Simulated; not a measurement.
## RuSi: a changed input and its effect

System: RuSi (Pm-3m, 2 atoms in the cell).
Method of run 1: DFT PBE, scalar-relativistic, plane waves, PAW, no spin polarisation.

The structure derives from a Materials Project entry. Text and figures count atoms from 1; the logs count them from 0 in places.

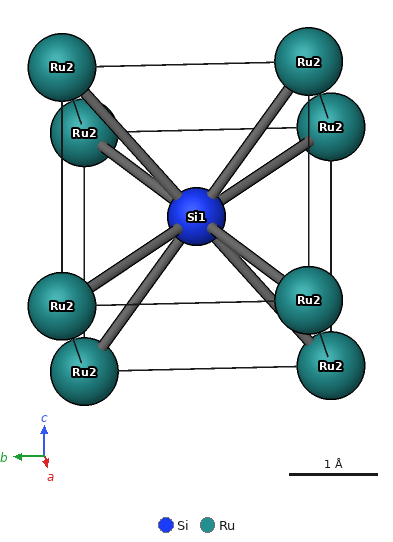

Fig. 1: The input geometry (ball-and-stick view of the cell of the calculation, seen at an oblique angle; atoms are numbered from 1 in the order of the input). Near neighbours in the crystal (not all of them lie inside the picture): Si has 8 Ru at 2.45 Å; Ru has 8 Si at 2.45 Å.

The input, run 1:
```yaml
crystal:
  lattice:
    - [2.82587003, 0.0, 0.0]
    - [0.0, 2.82587003, 0.0]
    - [0.0, 0.0, 2.82587003]
  atoms:
    - { symbol: Si, position: [0.5, 0.5, 0.5] }
    - { symbol: Ru, position: [0.0, 0.0, 0.0] }
basis:
  ecutwfc: 420
kpoints:
  mp_grid: { grid: [14, 14, 14] }
hamiltonian:
  xc: pbe
scf:
  occupations: { method: gaussian, width: 0.1 }
output:
  forces: true
  stress: true
  eigenvalues: true
```

Command:
```bash
dft run input.yaml --threads 1 --pin off --max-ram 1331MiB --backend cpu --events-out ev --progress --plain --runs-dir out
```

Hardware: 1 thread of an x86-64 CPU, shared host.

Output, shortened to warnings, some set-up lines, iterations and results (run 1):
```
Basis set: ecut = 420 eV, 461 PW (Γ), exchange–correlation on 40×40×40 points (8 copies of the dense FFT grid, shifted against one another)
Symmetry: 48 space group operations
k-points: 120 of 2744
Initial density: superposition of atomic densities (neutral atoms: chi_scale 0, normalization atom), corrected by the library's trained network
[...]
SCF iter   1: F=—  HF=-6515.464992 eV  |F-HF|=—  |Δ(HF+E_count)|=         —  Δρ=6.53e-3  dr2=1.04e-2  ethr=1.77e-3  ⟨swp⟩=5.1  Hψ=9383  notcnv=0
SCF iter   2: F=—  HF=-6515.461087 eV  |F-HF|=—  |Δ(HF+E_count)|=   3.91e-3  Δρ=4.24e-3  dr2=4.77e-3  ethr=5.21e-5  ⟨swp⟩=1.5  Hψ=2697  notcnv=0
SCF iter   3: F=—  HF=-6515.459678 eV  |F-HF|=—  |Δ(HF+E_count)|=   1.41e-3  Δρ=4.42e-4  dr2=1.07e-5  ethr=2.39e-5  ⟨swp⟩=2.3  Hψ=2508  notcnv=0
SCF iter   4: F=—  HF=-6515.459693 eV  |F-HF|=—  |Δ(HF+E_count)|=   1.44e-5  Δρ=1.44e-4  dr2=4.38e-6  ethr=5.36e-8  ⟨swp⟩=2.0  Hψ=2871  notcnv=0
SCF iter   5: F=-6515.459692 eV  HF=-6515.459692 eV  |F-HF|=1.50e-8  |Δ(HF+E_count)|=   1.23e-6  Δρ=1.42e-5  dr2=1.67e-8  ethr=2.19e-8  ⟨swp⟩=2.6  Hψ=2566  notcnv=0
SCF iter   6: F=-6515.459692 eV  HF=-6515.459692 eV  |F-HF|=1.93e-10  |Δ(HF+E_count)|=   9.44e-9  Δρ=2.93e-6  dr2=4.15e-10  ethr=8.36e-11  ⟨swp⟩=2.1  Hψ=5287  notcnv=0
SCF 1 converged in 6 iterations: F = -6515.459692 eV  dr2 = 4.15e-10
SCF converged after 6 iterations
Free energy (F): -6515.459692 eV
Harris-Foulkes:  -6515.459692 eV  (|F-HF|=1.93e-10)
Internal energy: -6515.458760 eV  (E = F + TS)
E sigma→0 (E₀):  -6515.459226 eV
Entropy (-TS):   -0.000932 eV (-0.466 meV/atom)
Fermi energy:    22.114930 eV
--- Per-component energies (eV) ---
  E_band       = -27.069780
  E_kinetic    = 570.641109
  E_local      = -1555.313724  (includes V_loc(G=0)·N_el)
  E_nonlocal   = 369.460791
  E_hartree    = 553.955102
  E_xc         = -251.785192
  E_vxc        = -294.159521  (∫ρ·V_xc dr)
  E_paw        = -3974.616949  (= ΣΔE_a)
  E_vpaw       = -225.608437  (= ΣTr[D̂ρ^β])
  E_aug_tail   = -0.000135  (compensation charges beyond the density's cutoff)
  E_ewald      = -2227.799761
  E_smearing   = -0.000932  (= −TS)
  E_closure    = -0.000000  (closes the sum)
  Σ components = -6515.459692   (vs F -6515.459692, Δ=0.00e0)
--- Forces (eV/Å), atoms counted from 1 ---
  atom   1  Si    -0.00000000     0.00000000     0.00000000
  atom   2  Ru    -0.00000000    -0.00000000     0.00000000
  max |Σ_I F_I| component: 4.64e-31 eV/Å
--- Stress (GPa, compression-positive) ---
       38.070346       0.000000       0.000000
       -0.000000      38.070346      -0.000000
        0.000000       0.000000      38.070346
  P = ⅓ Tr σ = 38.0703 GPa (380.703 kbar)
```

For run 2 the input was changed thus:
```diff
-    - [2.82587003, 0.0, 0.0]
-    - [0.0, 2.82587003, 0.0]
-    - [0.0, 0.0, 2.82587003]
+    - [3.0084777193, 0.0, 0.0]
+    - [0.0, 3.0084777193, 0.0]
+    - [0.0, 0.0, 3.0084777193]
-  xc: pbe
+  xc: lda
```

How does run 2 compare with run 1?

The total energies belong to different methods, so their difference says nothing on which is more stable or more accurate. The pressure goes from 38.07 to −25.51 GPa. The volume per atom goes from 11.28 to 13.61 Å³. The functional changes from PBE to LDA. The number of SCF iterations is the same. The plane waves at Γ go from 461 to 515.

Output, shortened to warnings, some set-up lines, iterations and results (run 2):
```
Basis set: ecut = 420 eV, 515 PW (Γ)
Symmetry: 48 space group operations
k-points: 120 of 2744
Initial density: superposition of atomic densities (neutral atoms: chi_scale 0, normalization atom), corrected by the library's trained network
[...]
SCF iter   1: F=—  HF=-6368.087062 eV  |F-HF|=—  |Δ(HF+E_count)|=         —  Δρ=8.85e-3  dr2=2.36e-2  ethr=1.77e-3  ⟨swp⟩=5.2  Hψ=9331  notcnv=0
SCF iter   2: F=—  HF=-6368.084473 eV  |F-HF|=—  |Δ(HF+E_count)|=   2.59e-3  Δρ=5.43e-3  dr2=1.03e-2  ethr=1.18e-4  ⟨swp⟩=1.1  Hψ=2658  notcnv=0
SCF iter   3: F=—  HF=-6368.082430 eV  |F-HF|=—  |Δ(HF+E_count)|=   2.04e-3  Δρ=5.55e-4  dr2=3.39e-5  ethr=5.17e-5  ⟨swp⟩=2.1  Hψ=2557  notcnv=0
SCF iter   4: F=—  HF=-6368.082424 eV  |F-HF|=—  |Δ(HF+E_count)|=   5.85e-6  Δρ=1.76e-4  dr2=4.82e-6  ethr=1.70e-7  ⟨swp⟩=2.0  Hψ=2871  notcnv=0
SCF iter   5: F=—  HF=-6368.082424 eV  |F-HF|=—  |Δ(HF+E_count)|=   2.71e-7  Δρ=4.87e-5  dr2=2.74e-7  ethr=2.41e-8  ⟨swp⟩=2.1  Hψ=2782  notcnv=0
SCF iter   6: F=-6368.082424 eV  HF=-6368.082424 eV  |F-HF|=6.39e-9  |Δ(HF+E_count)|=   5.10e-8  Δρ=1.31e-5  dr2=1.22e-8  ethr=5.00e-10  ⟨swp⟩=4.8  Hψ=6959  notcnv=0
SCF 1 converged in 6 iterations: F = -6368.082424 eV  dr2 = 1.22e-8
SCF converged after 6 iterations
Free energy (F): -6368.082424 eV
Harris-Foulkes:  -6368.082424 eV  (|F-HF|=6.39e-9)
Internal energy: -6368.079840 eV  (E = F + TS)
E sigma→0 (E₀):  -6368.081132 eV
Entropy (-TS):   -0.002584 eV (-1.292 meV/atom)
Fermi energy:    17.200923 eV
--- Per-component energies (eV) ---
  E_band       = -106.803437
  E_kinetic    = 557.556019
  E_local      = -1746.954463  (includes V_loc(G=0)·N_el)
  E_nonlocal   = 374.279596
  E_hartree    = 611.911522
  E_xc         = -245.282030
  E_vxc        = -287.368667  (∫ρ·V_xc dr)
  E_paw        = -3827.668861  (= ΣΔE_a)
  E_vpaw       = -228.136291  (= ΣTr[D̂ρ^β])
  E_aug_tail   = -0.000205  (compensation charges beyond the density's cutoff)
  E_ewald      = -2092.577431
  E_core_change = 0.656016  (= ΣΔE_core)
  E_smearing   = -0.002584  (= −TS)
  E_closure    = 0.000000  (closes the sum)
  Σ components = -6368.082424   (vs F -6368.082424, Δ=0.00e0)
--- Forces (eV/Å), atoms counted from 1 ---
  atom   1  Si     0.00000000     0.00000000     0.00000000
  atom   2  Ru     0.00000000     0.00000000     0.00000000
  max |Σ_I F_I| component: 3.62e-31 eV/Å
--- Stress (GPa, compression-positive) ---
      -25.505659       0.000000       0.000000
        0.000000     -25.505659       0.000000
        0.000000       0.000000     -25.505659
  P = ⅓ Tr σ = -25.5057 GPa (-255.057 kbar)
```

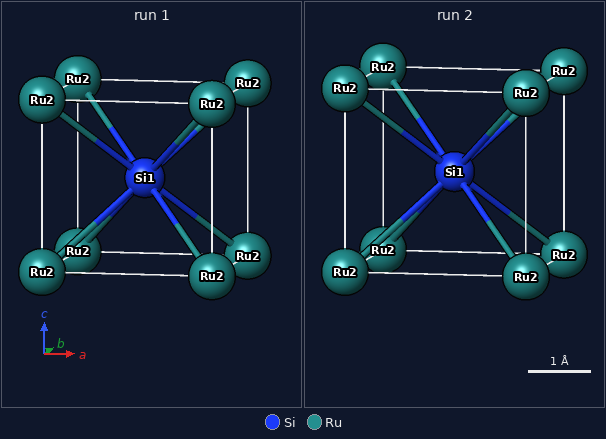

Fig. 2: The two input geometries at one scale (ball-and-stick view of the cell of the calculation, seen slightly off an axis). No atom moves by more than 0.005 Å relative to the cell. The volume changes by +20.7 %, with a = b = c 2.826 → 3.008 Å (+6.5 %). Among the contacts that change: Si1–Ru2 2.447 → 2.605 Å.

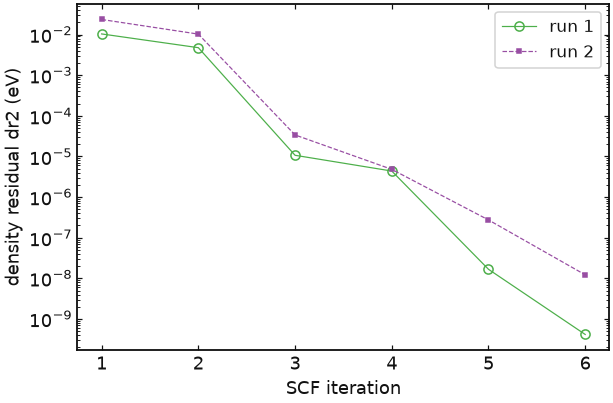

Fig. 3: Convergence of the two runs: density residual dr2 against the SCF iteration. Run 1 takes 6 iterations in all, and run 2 takes 6.

The two runs side by side:

| quantity | run 1 | run 2 |
| --- | --- | --- |
| outcome | converged | converged |
| free energy per atom (eV) | −3257.7298 | −3184.0412 |
| energy per atom, smearing taken to zero (eV) | −3257.7296 | −3184.0406 |
| gap on the mesh (eV) | 0.00 | 0.00 |
| pressure (GPa) | 38.07 | −25.51 |
| volume per atom (Å³) | 11.28 | 13.61 |
| largest force (eV/Å) | 0.000 | 0.000 |
| SCF iterations | 6 | 6 |
| irreducible k-points | 120 | 120 |
| plane waves at Γ | 461 | 515 |
| wall time (shared host) | 4.8 s | 5.5 s |

For run 1: The cell is under a pressure of 38 GPa at this level, so it is not at its volume of zero pressure. For run 2: The cell is under a tension of 26 GPa at this level, so it is not at its volume of zero pressure.
